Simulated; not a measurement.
# LaCuSb2: structure and electronic properties

The task, for LaCuSb2: relax cell and atoms, see whether it has a gap, which orbitals make up the states near it and how charge is shared and compare with the cell as listed.

Method: DFT PBE, scalar-relativistic, plane waves, PAW.

**1. Starting point**

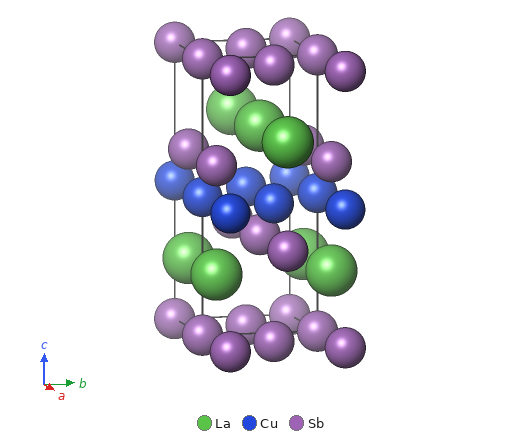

Start, viewed slightly off an axis; lanthanum green, copper blue, antimony purple. 2×1×1 cells are drawn. Atoms on the faces are drawn again on the opposite ones.

Coordinates:

```
CELL_PARAMETERS angstrom
4.39655 0.00000 0.00000
0.00000 4.39655 0.00000
0.00000 0.00000 10.37949
ATOMIC_POSITIONS crystal
La 0.00000 0.50000 0.75071
La 0.50000 0.00000 0.24929
Cu 0.50000 0.50000 0.50000
Cu 0.00000 0.00000 0.50000
Sb 0.50000 0.50000 0.00000
Sb 0.00000 0.00000 0.00000
Sb 0.00000 0.50000 0.35664
Sb 0.50000 0.00000 0.64336
```

The structure comes from the Materials Project (structure only).

**2. Probe: one point at the start**

Input file input.yaml:

```yaml
crystal:
  lattice:
    - [4.3965481, 0.0, 0.0]
    - [0.0, 4.3965481, 0.0]
    - [0.0, 0.0, 10.37948639]
  atoms:
    - { symbol: La, position: [0.0, 0.5, 0.75071427] }
    - { symbol: La, position: [0.5, 0.0, 0.24928573] }
    - { symbol: Cu, position: [0.5, 0.5, 0.5] }
    - { symbol: Cu, position: [0.0, 0.0, 0.5] }
    - { symbol: Sb, position: [0.5, 0.5, 0.0] }
    - { symbol: Sb, position: [0.0, 0.0, 0.0] }
    - { symbol: Sb, position: [0.0, 0.5, 0.35664302] }
    - { symbol: Sb, position: [0.5, 0.0, 0.64335698] }
basis:
  ecutwfc: 420
kpoints:
  mp_grid: { grid: [4, 4, 2] }
hamiltonian:
  xc: pbe
scf:
  occupations: { method: gaussian, width: 0.1 }
output:
  forces: true
  stress: true
  eigenvalues: true
```

Command:

```bash
$ dft run input.yaml --threads 4 --pin off --max-ram 10240MiB --backend cpu --events-out ev --progress --plain --runs-dir out
```

Standard output (excerpt; [...] marks lines left out):

```text
Warning: RAYON_NUM_THREADS=4 ignored (pool sized by the plan → 4); use --threads N
[...]
Pseudopotentials: kind: paw
Pseudopotential: La, paw, valence charge 11, recommended cutoff 420 eV (normal), La.paw
Pseudopotential: Cu, paw, valence charge 19, recommended cutoff 420 eV (normal), Cu.paw
Pseudopotential: Sb, paw, valence charge 15, recommended cutoff 420 eV (normal), Sb.paw
Functional definition: PBE
[...]
Crystal: 8 atoms, lattice volume = 200.632 Å³
Basis set: ecut = 420 eV, 3963 PW (Γ), exchange–correlation on 60×60×144 points (8 copies of the dense FFT grid, shifted against one another)
Bands: 72, of which v1, the nominal top of the filled ones, is band 60 counted from 1 (59 counted from 0)
[...]
Entropy (-TS):   -0.012238 eV (-1.530 meV/atom)
Fermi energy:    12.151500 eV
[...]
--- Forces (eV/Å), atoms counted from 1 ---
  atom   1  La     0.00000000     0.00000000    -0.18227697
  atom   2  La     0.00000000     0.00000000     0.18227697
  atom   3  Cu     0.00000000     0.00000000     0.00000000
  atom   4  Cu     0.00000000     0.00000000     0.00000000
  atom   5  Sb     0.00000000     0.00000000    -0.00000000
  atom   6  Sb     0.00000000     0.00000000     0.00000000
  atom   7  Sb     0.00000000     0.00000000    -0.31987068
  atom   8  Sb     0.00000000     0.00000000     0.31987068
[...]
--- Stress (GPa, compression-positive) ---
        0.383922       0.000000       0.000000
        0.000000       0.383922       0.000000
        0.000000       0.000000       0.648425
  P = ⅓ Tr σ = 0.4721 GPa (4.721 kbar)
--- Band table (eV; the first three rows and the last of 12) ---
[...]
```

It took 3.4 s on 4 threads of Intel Xeon 6975P-C (Granite Rapids), shared host; peak memory 0.79 GiB.

Read-out: pressure 0.5 GPa, largest force 0.32 eV/Å, gap on this mesh none (metal). The gap decides the next run's mesh: 8×8×4 points.

**3. Full relaxation**

Changes to input.yaml since step 2:

```diff
@@ -17,3 +17,3 @@
 kpoints:
-  mp_grid: { grid: [4, 4, 2] }
+  mp_grid: { grid: [8, 8, 4] }
 hamiltonian:
@@ -26 +26,10 @@
   eigenvalues: true
+  write_density: true
+  write_potential: true
+  elf: true
+  volumetric_format: npy
+relax:
+  adjacent_minimum: "off"
+  f_tol: 0.005
+  max_steps: 80
+  cell: { stress_tol: 0.05 }
```

Command:

```bash
$ dft run input.yaml --threads 4 --pin off --max-ram 10240MiB --backend cpu --events-out ev --progress --plain --runs-dir out
```

Standard output:

```text
Warning: RAYON_NUM_THREADS=4 ignored (pool sized by the plan → 4); use --threads N
Engine: dft, x86_64-unknown-linux-gnu
[... 5 set-up lines as earlier in the session ...]
  parameter kappa = 0.804
  parameter beta = 0.06672455060314922
  exchange = pbe_x(kappa = kappa, mu = beta*pi^2/3)
  correlation = pbe_c(beta = beta)
Crystal: 8 atoms, lattice volume = 200.632 Å³
Basis set: ecut = 420 eV, 3963 PW (Γ), exchange–correlation on 60×60×144 points (8 copies of the dense FFT grid, shifted against one another)
Bands: 72, of which v1, the nominal top of the filled ones, is band 60 counted from 1 (59 counted from 0)
Symmetry: 16 space group operations
Space group: P4/nmm (ITA 129), of the structure as read, at distance tolerance 5.9e-5 Å
k-points: 45 of 256
Non-local potential: La, projectors of the file, l = 0: 3, l = 1: 2, l = 2: 2, l = 3: 3
Non-local potential: Cu, projectors of the file, l = 0: 3, l = 1: 2, l = 2: 3, l = 3: 1
Non-local potential: Sb, projectors of the file, l = 0: 2, l = 1: 2, l = 2: 2, l = 3: 2
PAW form: soft (Blöchl's): semilocal exchange-correlation on the pseudo side does not see the compensation charge
PAW one-centre angular grid: La, 590 points (default); XC on 64 Gauss nodes
PAW one-centre angular grid: Cu, 590 points (default); XC on 64 Gauss nodes
PAW one-centre angular grid: Sb, 590 points (default); XC on 64 Gauss nodes
Initial density: superposition of atomic densities (neutral atoms: chi_scale 0, normalization atom), corrected by the library's trained network
Initial wavefunctions: pseudopotential atomic-orbital guess
Functional: x = pbe(κ = 0.804, μ = 0.2195149727645171), c = pbe(β = 0.06672455060314922)
SCF iter   1: F=—  HF=-51694.322348 eV  |F-HF|=—  |Δ(HF+E_count)|=         —  Δρ=3.72e-3  dr2=6.34e-2  ethr=1.77e-3  ⟨swp⟩=6.4  Hψ=12085  notcnv=0
preconditioner: auto → Kerker (q_TF=auto, 2.504 Å⁻¹)  [metal: Δε(μ)=0.049 eV  Ē_g=8.064 eV  σ=0.100 eV  W_gap=0.26  n_scr=56 (ndim 8)  ℏωp=20.3 eV  f_vac=0.000  D(μ)=2.80/eV (n_scr^D=16)]
SCF iter   2: F=—  HF=-51694.324191 eV  |F-HF|=—  |Δ(HF+E_count)|=   1.84e-3  Δρ=2.92e-3  dr2=1.79e-2  ethr=5.28e-5  ⟨swp⟩=2.0  Hψ=6470  notcnv=0  defer=4
SCF iter   3: F=—  HF=-51694.323309 eV  |F-HF|=—  |Δ(HF+E_count)|=   8.82e-4  Δρ=2.16e-3  dr2=1.92e-2  ethr=1.49e-5  ⟨swp⟩=2.0  Hψ=5593  notcnv=0  defer=4
SCF iter   4: F=—  HF=-51694.322296 eV  |F-HF|=—  |Δ(HF+E_count)|=   1.01e-3  Δρ=4.64e-4  dr2=1.74e-3  ethr=1.49e-5  ⟨swp⟩=2.0  Hψ=3711  notcnv=0  defer=4
SCF iter   5: F=—  HF=-51694.322186 eV  |F-HF|=—  |Δ(HF+E_count)|=   1.09e-4  Δρ=2.41e-4  dr2=3.69e-4  ethr=1.45e-6  ⟨swp⟩=1.8  Hψ=3071  notcnv=0  defer=4
SCF iter   6: F=—  HF=-51694.322138 eV  |F-HF|=—  |Δ(HF+E_count)|=   4.84e-5  Δρ=7.20e-5  dr2=4.17e-5  ethr=3.07e-7  ⟨swp⟩=2.0  Hψ=4922  notcnv=0  defer=4
SCF iter   7: F=—  HF=-51694.322160 eV  |F-HF|=—  |Δ(HF+E_count)|=   2.22e-5  Δρ=1.12e-4  dr2=3.89e-5  ethr=3.47e-8  ⟨swp⟩=2.0  Hψ=4883  notcnv=0  defer=186
SCF iter   8: F=—  HF=-51694.322157 eV  |F-HF|=—  |Δ(HF+E_count)|=   3.58e-6  Δρ=2.55e-5  dr2=1.98e-6  ethr=3.24e-8  ⟨swp⟩=2.0  Hψ=3725  notcnv=0  defer=186
SCF iter   9: F=—  HF=-51694.322157 eV  |F-HF|=—  |Δ(HF+E_count)|=   6.62e-8  Δρ=1.61e-5  dr2=9.14e-7  ethr=1.65e-9  ⟨swp⟩=2.2  Hψ=4393  notcnv=0  defer=186
SCF iter  10: F=—  HF=-51694.322157 eV  |F-HF|=—  |Δ(HF+E_count)|=   1.28e-7  Δρ=1.08e-5  dr2=2.34e-7  ethr=7.62e-10  ⟨swp⟩=2.0  Hψ=4397  notcnv=0  defer=186
SCF iter  11: F=-51694.322156 eV  HF=-51694.322156 eV  |F-HF|=1.23e-8  |Δ(HF+E_count)|=   9.00e-9  Δρ=2.64e-6  dr2=1.72e-8  ethr=8.33e-11  ⟨swp⟩=15.2  Hψ=26248  notcnv=0
SCF 1 converged in 11 iterations: F = -51694.322156 eV  dr2 = 1.72e-8
relax step   1: F+E_penalty+E_count = -51694.32215648 eV  Δ(F+E_penalty+E_count) = +0.000e0 eV  max|allowed force component| = 3.229e-1 eV/Å  Δτ_max = 0.0000 Å  P = +0.646 GPa  Ω = 200.632 Å³  (11 SCF iters, dr2 threshold 1.00e-7 eV, accepted)
[... 15 lines left out ...]
relax step   2: F+E_penalty+E_count = -51694.34067635 eV  Δ(F+E_penalty+E_count) = -1.852e-2 eV  max|allowed force component| = 1.303e-1 eV/Å  Δτ_max = 0.0526 Å  P = -0.137 GPa  Ω = 202.082 Å³  energy of the carried Pulay correction = -3.304e-4 eV  (9 SCF iters, dr2 threshold 8.00e-7 eV, accepted)
[... 12 lines left out ...]
relax step   3: F+E_penalty+E_count = -51694.34435789 eV  Δ(F+E_penalty+E_count) = -3.682e-3 eV  max|allowed force component| = 7.131e-3 eV/Å  Δτ_max = 0.0202 Å  P = -0.007 GPa  Ω = 201.738 Å³  energy of the carried Pulay correction = -2.523e-4 eV  (8 SCF iters, dr2 threshold 8.00e-7 eV, accepted)
[... 12 lines left out ...]
relax step   4: F+E_penalty+E_count = -51694.34440719 eV  Δ(F+E_penalty+E_count) = -4.930e-5 eV  max|allowed force component| = 6.919e-4 eV/Å  Δτ_max = 0.0012 Å  P = -0.005 GPa  Ω = 201.767 Å³  energy of the carried Pulay correction = -2.588e-4 eV  (8 SCF iters, dr2 threshold 3.18e-9 eV, accepted)
[... 12 lines left out ...]
relax step   5: F+E_penalty+E_count = -51694.34466947 eV  Δ(F+E_penalty+E_count) = -2.623e-4 eV  max|allowed force component| = 6.970e-4 eV/Å  Δτ_max = 0.0000 Å  P = -0.007 GPa  Ω = 201.767 Å³  stress off target by 2.39e-2 GPa  SCF on the basis re-selected at this cell (its energy is not comparable with the rows above)  (7 SCF iters)
basis re-selected at this cell: Δ(F+E_penalty+E_count) = -2.623e-4 eV, ΔP = -0.002 GPa vs the last step (what re-selecting the basis moved, of the pressure what is left beyond the Pulay correction that the steps carried, after the strain that the cell walked since its last selection, with what the two solves' SCF thresholds leave and, on support functions, any second-order correction that the steps lacked; it is no measure of the basis error at this ecutwfc). This SCF's stress stands 2.39e-2 GPa from its target on what of the cell is left free (relax.cell.stress_tol is 5.00e-2 GPa) and its largest allowed force component is 6.97e-4 eV/Å (relax.f_tol is 5.00e-3 eV/Å): within both
SCF converged after 7 iterations
Free energy (F): -51694.344669 eV
Harris-Foulkes:  -51694.344669 eV  (|F-HF|=0.00e0)
Internal energy: -51694.332834 eV  (E = F + TS)
E sigma→0 (E₀):  -51694.338752 eV
Entropy (-TS):   -0.011835 eV (-1.479 meV/atom)
Fermi energy:    12.001792 eV
--- Per-component energies (eV) ---
  E_band       = -1502.414394
  E_kinetic    = 1814.304529
  E_local      = -20715.097414  (includes V_loc(G=0)·N_el)
  E_nonlocal   = 2432.463138
  E_hartree    = 9455.755206
  E_xc         = -1011.957278
  E_vxc        = -912.202674  (∫ρ·V_xc dr)
  E_paw        = -32473.826340  (= ΣΔE_a)
  E_vpaw       = -3033.393166  (= ΣTr[D̂ρ^β])
  E_aug_tail   = 0.000565  (compensation charges beyond the density's cutoff)
  E_ewald      = -11195.975239
  E_smearing   = -0.011835  (= −TS)
  E_closure    = 0.000000  (closes the sum)
  Σ components = -51694.344669   (vs F -51694.344669, Δ=0.00e0)
--- Forces (eV/Å), atoms counted from 1 ---
  atom   1  La     0.00000000     0.00000000     0.00069704
  atom   2  La     0.00000000     0.00000000    -0.00069704
  atom   3  Cu     0.00000000     0.00000000     0.00000000
  atom   4  Cu     0.00000000     0.00000000     0.00000000
  atom   5  Sb     0.00000000     0.00000000     0.00000000
  atom   6  Sb     0.00000000     0.00000000     0.00000000
  atom   7  Sb     0.00000000     0.00000000     0.00062168
  atom   8  Sb     0.00000000     0.00000000    -0.00062168
  max |Σ_I F_I| component: 6.51e-19 eV/Å
--- Stress (GPa, compression-positive) ---
       -0.021958       0.000000       0.000000
        0.000000      -0.021958       0.000000
        0.000000       0.000000       0.023890
  P = ⅓ Tr σ = -0.0067 GPa (-0.067 kbar)
--- Band table (eV; the first three rows and the last of 45) ---
  k-point 0: bands = ["-100.6269", "-100.6265", "-58.0412", "-58.0405", "-57.9942", "-57.9942", "-57.9900", "-57.9900", "-20.6589", "-20.6581", "-16.9074", "-16.8352", "-16.7366", "-16.6794", "-16.6794", "-16.6659", "-16.6579", "-16.6339", "-16.6339", "-16.5688", "-16.5171", "-16.5171", "-16.5144", "-16.5144", "-16.5128", "-16.5112", "-16.5070", "-16.5054", "-16.5053", "-16.5045", "-4.5723", "-4.4697", "-4.3413", "-4.3413", "-4.3353", "-4.3353", "0.8213", "1.8331", "2.6408", "5.9328", "7.4547", "7.8274", "8.3623", "8.3623", "8.7043", "8.9795", "8.9795", "9.0285", "9.0285", "9.0603", "9.3856", "9.4799", "9.5453", "9.7648", "10.1724", "10.1724", "10.7967", "11.6955", "11.7466", "12.3238", "12.3238", "13.1966", "13.7809", "13.8412", "13.8412", "13.8464", "13.8464", "13.9328", "14.0091", "14.0162", "14.0168", "14.1075"]
[... 3 lines left out ...]
--- Relaxed structure (4 steps of the walk, 4 accepted, 1 SCFs on fresh bases) ---
  F+E_penalty+E_count = -51694.34466947 eV   max|allowed force component| = 6.970e-4 eV/Å   (the final SCF, on the basis selected at the relaxed cell)
  cell:  # Å, volume = 201.7669 Å³
    - [4.400356120970882, -6.327962031692671e-35, 0.0]
    - [-6.327962031692671e-35, 4.400356120970882, 0.0]
    - [0.0, 0.0, 10.420155026072704]
  atoms:
    - { symbol: La, position: [5.133457208346681e-36, 0.49999999999999994, 0.7480118226889195] }
    - { symbol: La, position: [0.49999999999999994, 4.277881006955548e-37, 0.2519881773110805] }
    - { symbol: Cu, position: [0.49999999999999994, 0.49999999999999994, 0.49999999999999994] }
    - { symbol: Cu, position: [6.844609611128911e-37, -1.6255947826431164e-36, 0.49999999999999994] }
    - { symbol: Sb, position: [0.49999999999999994, 0.49999999999999994, 1.2988609555574212e-34] }
    - { symbol: Sb, position: [-6.160148650016021e-36, 8.555762013911139e-38, -1.855515650796316e-35] }
    - { symbol: Sb, position: [1.3689219222257807e-36, 0.49999999999999994, 0.3524497912024324] }
    - { symbol: Sb, position: [0.49999999999999994, 4.277881006955548e-37, 0.6475502087975673] }
```

It took 36 s on 4 threads of Intel Xeon 6975P-C (Granite Rapids), shared host; peak memory 1 GiB.

Step by step:

| step | energy from step 1 (eV/cell) | largest force component (eV/Å) | pressure (GPa) | volume (Å³) |
| --- | --- | --- | --- | --- |
| 1 | 0.0000 | 0.3229 | 0.65 | 200.63 |
| 2 | -0.0185 | 0.1303 | -0.14 | 202.08 |
| 3 | -0.0222 | 0.0071 | -0.01 | 201.74 |
| 4 | -0.0223 | 0.0007 | -0.01 | 201.77 |
| 5 | -0.0225 | 0.0007 | -0.01 | 201.77 |

Step 1 is the start. Step 5 repeats the geometry before it on a plane-wave basis chosen anew for that cell, so its energy need not be comparable with the rows above.

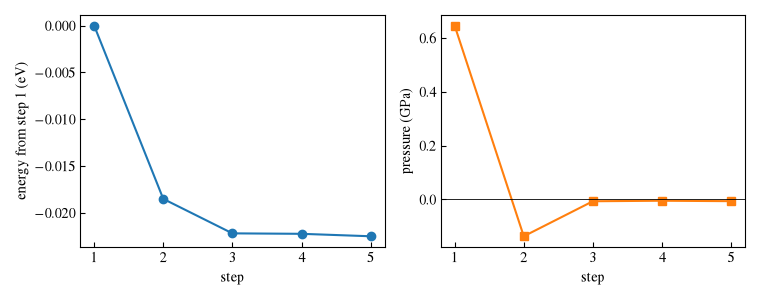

Energy and pressure along the relaxation.

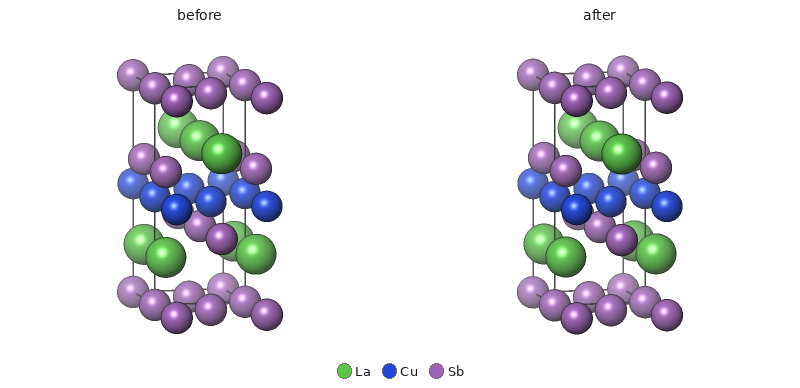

Before and after, at one scale. The change is too small to see at this scale.

|  | before | after | change |
| --- | --- | --- | --- |
| a (Å) | 4.397 | 4.400 | +0.1 % |
| b (Å) | 4.397 | 4.400 | +0.1 % |
| c (Å) | 10.379 | 10.420 | +0.4 % |
| volume (Å³/atom) | 25.08 | 25.22 | +0.6 % |
| shortest distance (Å) | 2.655 | 2.684 | +1.1 % |
| space group (0.01 Å) | P4/nmm | P4/nmm | same |

Forces and stress were held to the start's 16 operations: a distortion of lower symmetry was not tested.

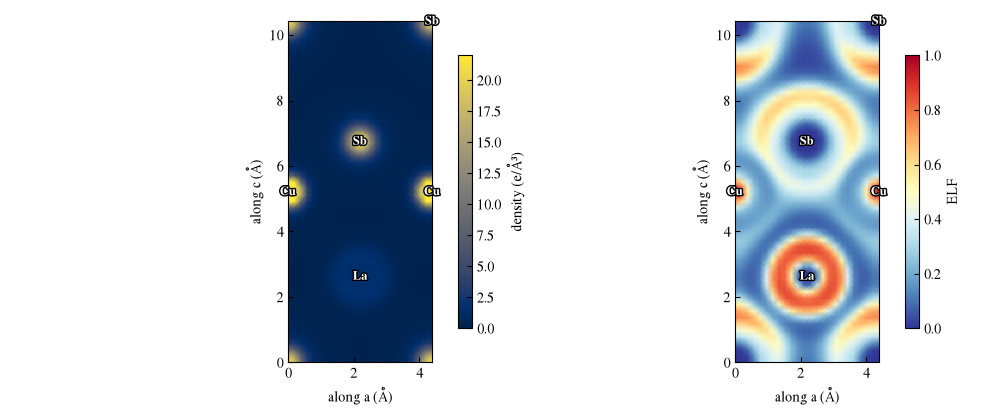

Density (left) and ELF (right) in a lattice plane of the grid's cell (edges 4.40 and 10.42 Å, at 0.000 of the third edge), which holds La and Cu and Sb. Only atoms in the plane are labelled; the density scale stops at 22.00 e/Å³. Both are smooth fields of the valence electrons: close to the nuclei they are not physical.

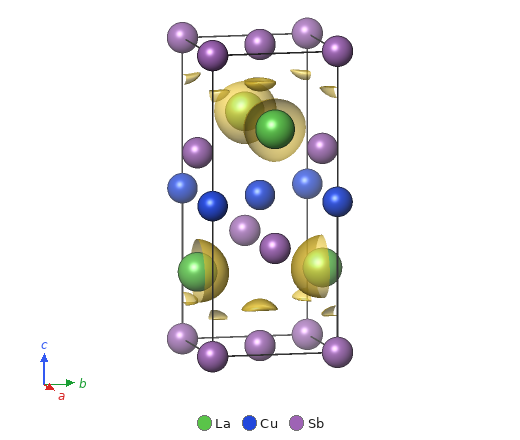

Surface of ELF = 0.69, drawn in one cell.

Maxima of ELF outside the ion cores: 0.75 beside Sb, off the lines to its neighbours, 1.4 Å from Sb.

(Part 1 of 2 ends here.)
